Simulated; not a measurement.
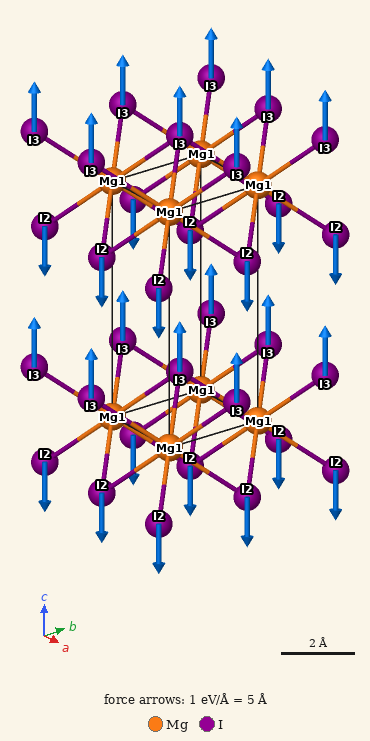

A changed version of a crystal of MgI₂ (set up in P-3m1), with the computed forces as blue arrows. Besides, all lengths are scaled by −2.0 % (volume −6.0 %). A ball-and-stick model of the cell of the calculation, seen slightly off an axis.

Method: DFT, PBEsol, PAW with the program's default frozen-core files, scalar-relativistic. Settings: plane-wave cutoff 420 eV; k-point mesh 7 × 7 × 4; occupations fermi dirac; smearing width 0.03 eV; no spin polarisation.

> How do the forces relate to the distortion?

The atoms keep their fractional coordinates. No relaxation follows. The energy rises by 10.4 meV per atom. The pressure goes from −0.2 to 1.9 GPa. The principal stresses (compression positive) are 2.1 GPa along c and 1.8 GPa across it. The largest forces, 0.29 eV/Å, act on I2 and I3; on I3 it points along +c. Among the bonded contacts that change: I–Mg 2.918 → 2.859 Å. The space group stays P-3m1 (No. 164).

Limits of the set-up: without a dispersion correction the spacing of layers or molecules that only dispersion holds together is unreliable.

Cost: of two timed runs behind this (inputs of 3 atoms), the shorter took 2.5 s of wall time and the longer 15 s, on one thread of AMD EPYC 9R45 (Zen 5). Launch command: `dft run input.yaml --threads 1 --pin off --max-ram 4096MiB --backend cpu --events-out ev --progress --plain --runs-dir out`. The hosts were shared with other jobs. The program was a development build.
